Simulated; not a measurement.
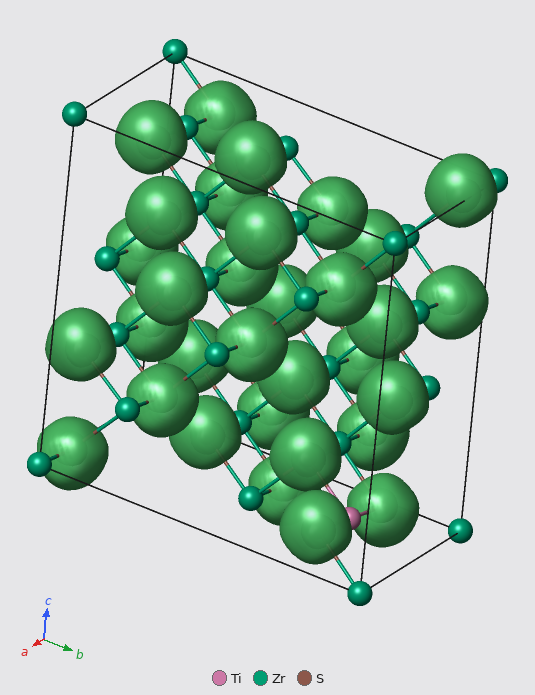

*Zr15TiS32 (cell with a defect). Isosurface of the ELF at 0.75 (green), seen slightly off an axis. Core shells and regions of very low density are left out. Sticks mark near contacts.*

The program warned that a starting moment wasn't kept; spin-polarised, but the moments vanished.

Method: DFT PBE, scalar-relativistic, plane waves, PAW.

Core electrons are frozen (PAW), and the valence fields are smoothed inside the atomic spheres.

Question: Describe the localisation domains.

Answer: At this value the surface marks out 32 regions wrapped around S (the valence shell of each), counted in one cell of 48 atoms. Any copies at cell faces, edges or corners count once. Profiles from the grid: Ti–S (2.47 Å): the ELF peaks at about 0.85 in the valence shell of S, 0.8 Å from its nucleus, and is about 0.50 at the midpoint. Zr–S (2.57 Å): the ELF peaks at about 0.85 in the valence shell of S, 0.8 Å from its nucleus, and is about 0.40 at the midpoint.

Cost: the PBE relaxation behind this (48 atoms in its input) took 4.2 min (wall time) on 4 threads of Intel Xeon Platinum 8488C (Sapphire Rapids), with a peak memory of 6.6 GiB. The host was shared, so the time is rough. The program was a development build.
